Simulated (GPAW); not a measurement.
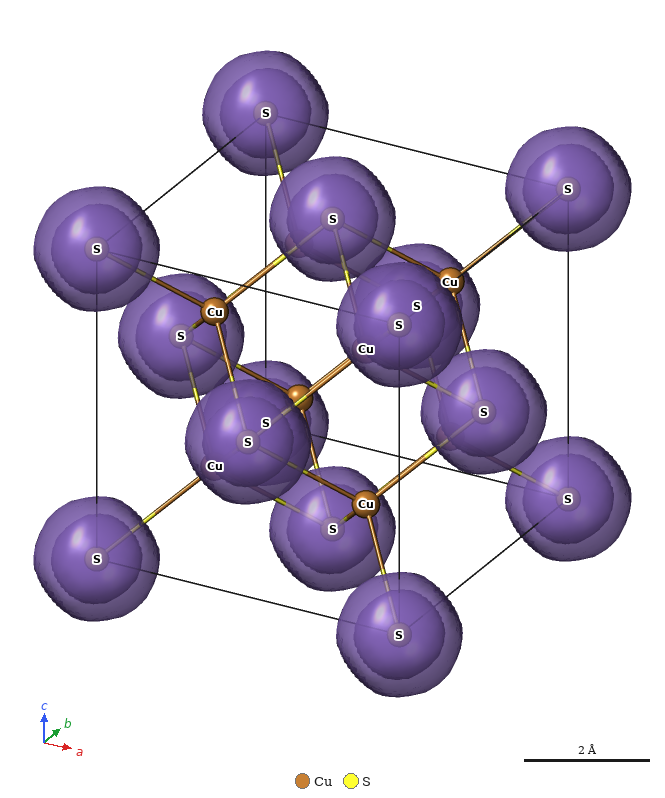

Cu$_{2}$S. Isosurface of the ELF at 0.75 (purple), seen at an oblique angle. Only the valence region is drawn (cores and ρ < 0.01 e/Å³ removed). Sticks mark near contacts.

Space group Fm-3m; a structure from a database of computed crystals, not necessarily the ambient phase; computed pressure about −3 GPa in this cell; spin-polarised.

Method: GPAW Kohn-Sham DFT of a periodic cell, revPBE with D3, DFT+U, GPAW PAW data sets (gpaw-data 1.2.1) (GPAW 26.7.0).

Core electrons are frozen (PAW), and the valence fields are smoothed inside the atomic spheres.

Describe the localisation domains.

The surface consists of four regions wrapped around S (the valence shell of each), counted in one cell of 12 atoms. Regions shared between cells count once. Profiles from the grid: Cu–S (2.40 Å): the ELF peaks at about 0.80 in the valence shell of S, 0.9 Å from its nucleus, and is about 0.35 at the midpoint.

Timing: the GPAW run behind this (3 atoms in its input) took 2.5 min of wall time on one thread of Arm Neoverse V1. The host was shared with other jobs.
